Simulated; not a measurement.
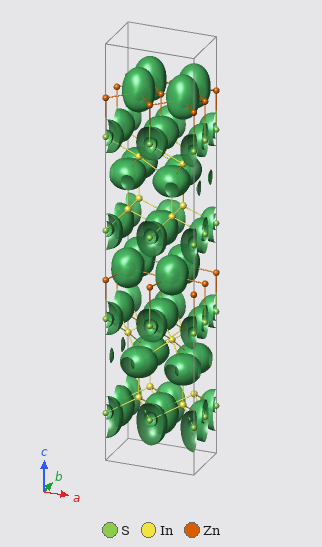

Figure. ZnIn2S4 (slab). Isosurface of the ELF at 0.7 (green), seen slightly off an axis. Only the valence region is drawn (cores and ρ < 0.01 e/Å³ removed). Sticks mark near contacts.

The calculation used an electronic-structure code, DFT PBE+D3(BJ), spin-orbit coupling, plane waves, PAW.

Core electrons are frozen (PAW), and the valence fields are smoothed inside the atomic spheres.

Input file:

```
crystal:
  lattice:
    - [3.8818067784, 0.0, 0.0]
    - [-1.9409033892, 3.3617432827, 0.0]
    - [0.0, 0.0, 69.134577676]
  atoms:
    - { symbol: S, position: [0.0, 0.0, 0.342005219] }
    - { symbol: In, position: [0.6666666667, 0.3333333333, 0.358472798] }
    - { symbol: S, position: [0.6666666667, 0.3333333333, 0.3936092821] }
    - { symbol: In, position: [0.3333333333, 0.6666666667, 0.4162690533] }
    - { symbol: S, position: [0.0, 0.0, 0.4341983687] }
    - { symbol: Zn, position: [0.0, 0.0, 0.4722223837] }
    - { symbol: S, position: [0.3333333333, 0.6666666667, 0.4786580679] }
    - { symbol: S, position: [0.0, 0.0, 0.5206636975] }
    - { symbol: In, position: [0.3333333333, 0.6666666667, 0.5366086152] }
    - { symbol: S, position: [0.3333333333, 0.6666666667, 0.5717472546] }
    - { symbol: In, position: [0.6666666667, 0.3333333333, 0.5942798975] }
    - { symbol: S, position: [0.0, 0.0, 0.612268593] }
    - { symbol: Zn, position: [0.0, 0.0, 0.650512502] }
    - { symbol: S, position: [0.6666666667, 0.3333333333, 0.6569887258] }
  periodic: [true, true, false]
basis:
  ecutwfc: 420
kpoints:
  mp_grid: { grid: [12, 12, 1] }
  band_path:
    path:
      - [0.0, 0.0, 0.0]
      - [0.05, 0.0, 0.0]
      - [0.1, 0.0, 0.0]
      - [0.15, 0.0, 0.0]
      - [0.2, 0.0, 0.0]
      - [0.25, 0.0, 0.0]
      - [0.3, 0.0, 0.0]
      - [0.35, 0.0, 0.0]
      - [0.4, 0.0, 0.0]
      - [0.45, 0.0, 0.0]
      - [0.5, 0.0, 0.0]
      - [0.4833333333, 0.0333333333, 0.0]
      - [0.4666666667, 0.0666666667, 0.0]
      - [0.45, 0.1, 0.0]
      - [0.4333333333, 0.1333333333, 0.0]
      - [0.4166666667, 0.1666666667, 0.0]
      - [0.4, 0.2, 0.0]
      - [0.3833333333, 0.2333333333, 0.0]
      - [0.3666666667, 0.2666666667, 0.0]
      - [0.35, 0.3, 0.0]
      - [0.3333333333, 0.3333333333, 0.0]
      - [0.3, 0.3, 0.0]
      - [0.2666666667, 0.2666666667, 0.0]
      - [0.2333333333, 0.2333333333, 0.0]
      - [0.2, 0.2, 0.0]
      - [0.1666666667, 0.1666666667, 0.0]
      - [0.1333333333, 0.1333333333, 0.0]
      - [0.1, 0.1, 0.0]
      - [0.0666666667, 0.0666666667, 0.0]
      - [0.0333333333, 0.0333333333, 0.0]
      - [0.0, 0.08333333, 0.0]
    npoints: 1
hamiltonian:
  xc: pbe
  dispersion: d3bj
scf:
  occupations: { method: gaussian, width: 0.1 }
  n_extra_bands: 12
output:
  eigenvalues: true
  write_density: true
  write_potential: true
  elf: true
  volumetric_format: npy
magnetization:
  noncollinear: true
  spin_orbit: true
```

Run with:

```sh
dft run input.yaml --threads 4 --pin off --max-ram 10240MiB --backend cpu --events-out ev --progress --plain --runs-dir out
```

**Describe the localisation domains.**

The surface consists of eight regions wrapped around S (the valence shell of each), counted in one cell of 14 atoms. Counts are for one cell; the picture repeats the cell along the surface. Profiles from the grid: Zn–S (2.28 Å): the ELF peaks at about 0.90 in the valence shell of S, 0.8 Å from its nucleus, and is about 0.55 at the midpoint. In–S (2.43 Å): the ELF peaks at about 0.85 in the valence shell of S, 0.9 Å from its nucleus, and is about 0.45 at the midpoint.

Time and hardware: the run behind this (14 atoms in its input) needed 35 min of wall time on 4 threads of Intel Xeon at 2.5 GHz (Skylake/Cascade Lake), with a peak memory of 9.7 GiB. The host was shared, so the time is rough. The program was a development build.
